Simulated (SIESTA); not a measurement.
**A series of single points on SnO₂**

System: SnO₂ (I4₁/amd, 6 atoms in the cell).
Method: Kohn-Sham DFT of a periodic cell, LDA, PseudoDojo 0.4 standard, converted to PSML, no spin polarisation (SIESTA 5.4.2).

The 7 runs differ only in the geometry, by an even scaling of the cell at fixed fractional positions. The structure derives from a Materials Project entry.

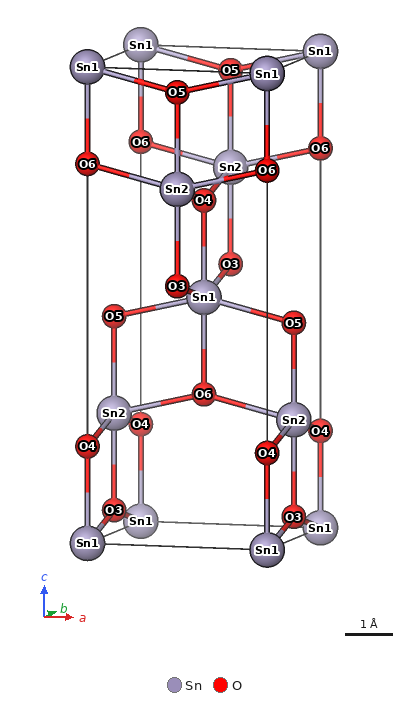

Figure 1. The structure of run 4 (ball-and-stick view of the cell 2 times as large as that of the calculation, set on its symmetry axes, seen slightly off an axis; atoms are numbered from 1 in the order of the input). An atom can appear more than once, as a periodic image.

## Input of run 4
```
SystemName                      SnO2
SystemLabel                     SnO2
NumberOfSpecies                 2
NumberOfAtoms                   6
%block ChemicalSpeciesLabel
  1  50 Sn
  2   8 O
%endblock ChemicalSpeciesLabel

LatticeConstant                 1.0 Ang
%block LatticeVectors
    -2.0000686112     2.0000686112     5.1236788559
     2.0000686112    -2.0000686112     5.1236788559
     2.0000686112     2.0000686112    -5.1236788559
%endblock LatticeVectors
AtomicCoordinatesFormat         Fractional
%block AtomicCoordinatesAndAtomicSpecies
     0.0000000000     0.0000000000     0.0000000000  1  Sn
     0.7500000000     0.2500000000     0.5000000000  1  Sn
     0.5465225900     0.0465225900     0.5000000000  2  O
     0.2034774100     0.2034774100     0.0000000000  2  O
     0.9534774100     0.4534774100     0.5000000000  2  O
     0.7965225900     0.7965225900     0.0000000000  2  O
%endblock AtomicCoordinatesAndAtomicSpecies

%block kgrid.MonkhorstPack
    7   0   0  0.0
    0   7   0  0.0
    0   0   7  0.0
%endblock kgrid.MonkhorstPack
XC.Functional                   LDA
XC.Authors                      PW92
PAO.BasisSize                   DZP
PAO.EnergyShift                 0.003 Ry
Mesh.Cutoff                     800 Ry
OccupationFunction              FD
ElectronicTemperature           0.05 eV
MaxSCFIterations                120
SCF.MustConverge                false
SCF.Mixer.Method                Pulay
SCF.Mixer.Weight                0.25
SCF.Mixer.History               8
SCF.DM.Tolerance                5.0e-05
SCF.H.Tolerance                 1.0e-03 eV
WriteForces                     true
Charge.Mulliken                 end
%block PAO.Basis
  Sn 4
  n=5 0 2
    6.393 0.000
  n=5 1 2
    8.565 0.000
  n=4 2 2
    3.767 0.000
  n=5 2 1
    8.565
%endblock PAO.Basis
```

Command:
```bash
siesta < SnO2.fdf > SnO2.out 2>&1
```

Lattice vectors (Å) and fractional positions of run 4:
```
  -2.000069    2.000069    5.123679
   2.000069   -2.000069    5.123679
   2.000069    2.000069   -5.123679
Sn  0.000000  0.000000  0.000000
Sn  0.750000  0.250000  0.500000
O   0.546523  0.046523  0.500000
O   0.203477  0.203477  0.000000
O   0.953477  0.453477  0.500000
O   0.796523  0.796523 -0.000000
```

Run 5 differs from it as follows:
```diff
-    -2.0000686112     2.0000686112     5.1236788559
-     2.0000686112    -2.0000686112     5.1236788559
-     2.0000686112     2.0000686112    -5.1236788559
+    -2.0133144847     2.0133144847     5.1576114928
+     2.0133144847    -2.0133144847     5.1576114928
+     2.0133144847     2.0133144847    -5.1576114928
```

## Results, with one run withheld

```csv
run,volume per atom (Å³),"free energy per atom, from the lowest run given (meV)",pressure (GPa),gap on the mesh (eV)
1,12.844,41.97,15.16,1.98
2,13.118,20.37,10.27,1.73
3,13.391,6.66,5.90,1.50
4,13.664,0.00,2.00,1.28
5,13.937,?,?,?
6,14.211,4.86,−4.59,0.87
7,14.484,15.09,−7.36,0.69
```

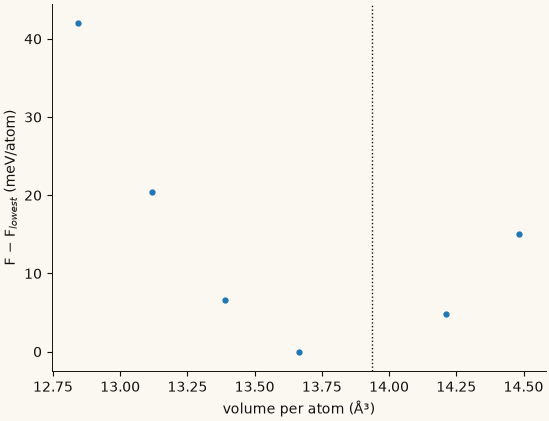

Figure 2. Free energy per atom of the runs given; the dotted line marks run 5.

What should run 5 give?

A cubic polynomial in V^(−2/3) (the Birch–Murnaghan form), fitted to the 6 runs given, misses them by at most 0.02 meV per atom. With x = V^(−2/3) − 0.17553 Å⁻², it reads F = 1.0165 + 2107.5 x + 5.6798e+05 x² + 1.0502e+06 x³ (meV per atom). At run 5 it gives −0.39 meV per atom, and the run itself gives −0.37. The slope of the fit gives a pressure −dF/dV of −1.47 GPa there, and the run prints −1.48 GPa. The fit has its minimum at 13.818 Å³ per atom, where V d²F/dV² gives 175 GPa. Cell shape and fractional positions are held, so this is the stiffness under even scaling; the relaxed bulk modulus wasn't computed. The gap on the mesh goes, without turning, from 1.98 eV in run 1 to 0.69 eV in run 7; run 5 has 1.07 eV. These are gaps of this functional on this mesh, which can miss the band edges; they aren't the measured gap.

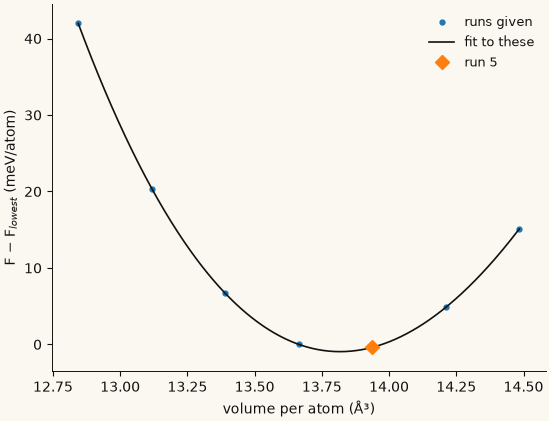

Figure 3. The fit and the withheld run.

## Some lines of the output (run 5)
```
[...]
outcell: Cell volume (Ang**3)        :     83.6242
stepf: Fermi-Dirac step function
siesta: Etot    =     -6062.836677
siesta: FreeEng =     -6062.836677
        iscf     Eharris(eV)        E_KS(eV)     FreeEng(eV)     dDmax    Ef(eV) dHmax(eV)
siesta: E_KS(eV) =            -6071.8768
siesta: E_KS - E_eggbox =     -6071.8768
siesta: Etot    =     -6071.876838
siesta: FreeEng =     -6071.876839
siesta:         Fermi =      -7.075377
siesta: Cell volume =         83.624176 Ang**3
    Orbital volume contribution        =           4.010179 eV
```

Notes: Points of doubt noted for this run: mulliken charges of long orbitals. With a small basis of atomic orbitals these values can differ much from converged plane-wave results.

Run times: 7 timed runs behind this (LDA single point; inputs of 6 atoms) needed 87 s to 1.9 min of wall time each (median 94 s), on one thread of Intel Xeon 6975P-C (Granite Rapids). The hosts were shared, so the times are rough.
